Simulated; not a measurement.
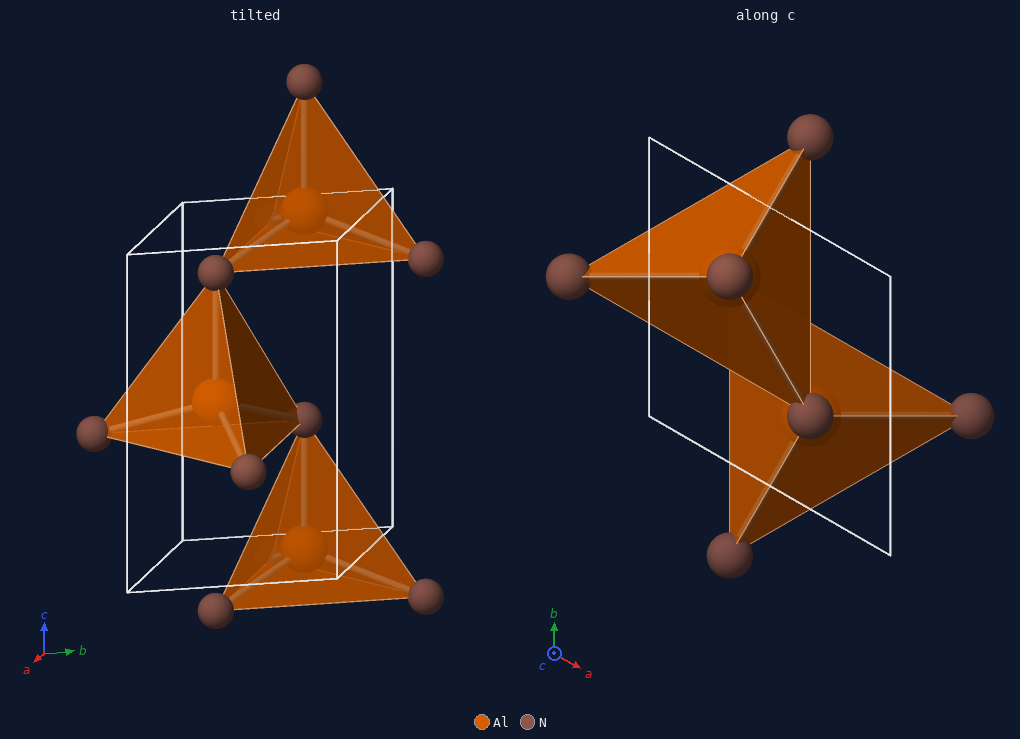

An orthographic polyhedral view of the structure, slightly off an axis and along the c axis. One conventional unit cell is framed, with atoms on its boundary repeated. Some neighbours outside the box are added.

AlN, wurtzite, space group P6_3mc (No. 186), a = 3.130 Å, b = 3.130 Å, c = 5.018 Å, α = 90.00°, β = 90.00°, γ = 120.00°. Starting structure: a structure as deposited in the Crystallography Open Database. Earlier steps of the study, as a rule a relaxation of our own, may have changed the cell and positions, so they can lie some per cent off the listed ones. It went into a calculation with the program.

This one geometry was computed with an electronic-structure code (DFT, plane waves, PAW) at three levels of theory: PBEsol, PBE and r2SCAN.

Question: Which level gives the highest pressure at this volume, and what does that say about its equilibrium volume?

Answer: Highest: PBE (0.0 GPa), which points to the largest equilibrium volume. Lowest, with the smallest volume: r2SCAN (-4.6 GPa). Levels within 0.5 GPa of each other can't be told apart.

Question: How does the band gap change with the level of theory?

Answer: PBEsol: a gap of 3.95 eV, direct; PBE: a gap of 4.03 eV, direct; r2SCAN: a gap of 4.67 eV, direct.

Question: Collect the results in a table.

Answer:
| level | cutoff (eV) | k-mesh of the run's cell | gap (eV) | pressure (GPa) |
| --- | --- | --- | --- | --- |
| PBEsol | 420 | 12×12×6 | 3.95 | -3.4 |
| PBE | 420 | 12×12×6 | 4.03 | 0.0 |
| r2SCAN | 500 | 12×12×6 | 4.67 | -4.6 |

Gaps are taken on the k-mesh, the band path or extra points of each run.

Wall-clock times with 4 atoms in the input: PBE single point, 46 s on one thread of Arm Neoverse V2; PBEsol single point, 86 s on one thread of Intel Xeon at 2.7 GHz; r2SCAN single point, 98 s on one thread of Intel Xeon at 2.7 GHz. Launch command: `dft run input.yaml --threads 1 --pin off --max-ram 2560MiB --backend cpu --events-out ev --progress --plain --runs-dir out`. Each time covers all that its run computed. The hosts were shared, so the times are rough. The program was a development build.
